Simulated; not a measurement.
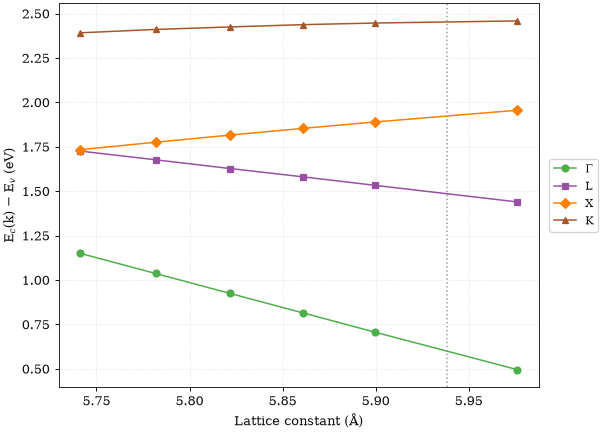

Lowest conduction level at each named k point, counted from the valence-band top at Γ. One run is left out (dotted line).

System: zincblende InP, space group F-43m, 2 atoms in the primitive cell. The cell is scaled uniformly. Level of theory: revPBE, built-in PAW, no spin polarisation, no spin-orbit coupling, 8×8×8 k mesh, 420 eV cutoff.

```csv
cell,Γ (eV),L (eV),X (eV),K (eV)
a = 5.741 Å,1.15,1.73,1.73,2.39
a = 5.782 Å,1.04,1.68,1.78,2.41
a = 5.822 Å,0.93,1.63,1.82,2.42
a = 5.861 Å,0.81,1.58,1.85,2.44
a = 5.900 Å,0.71,1.53,1.89,2.45
a = 5.976 Å,0.50,1.44,1.96,2.46
```

Q: What does the missing run, at a = 5.938 Å, give?

A: Fits through the other points against the logarithm of the volume give 0.60 eV at Γ, 1.49 eV at L, 1.92 eV at X and 2.45 eV at K (straight lines). The run itself gives 0.60, 1.49, 1.92 and 2.46 eV, within 0.01 eV of the estimates.

Spin-orbit coupling is left out, which matters for In. The PAW data sets were made with another functional. LDA, GGA and most meta-GGA functionals understate gaps.

Wall times with 2 atoms in the input: revPBE single point (6 runs), 1.2 to 1.6 s each; revPBE band structure, 4.9 s. They ran on 2 threads of Arm Neoverse V2. The times give a sense of scale, and aren't a controlled comparison. The hosts were shared, so the times are rough. The program was a development build.
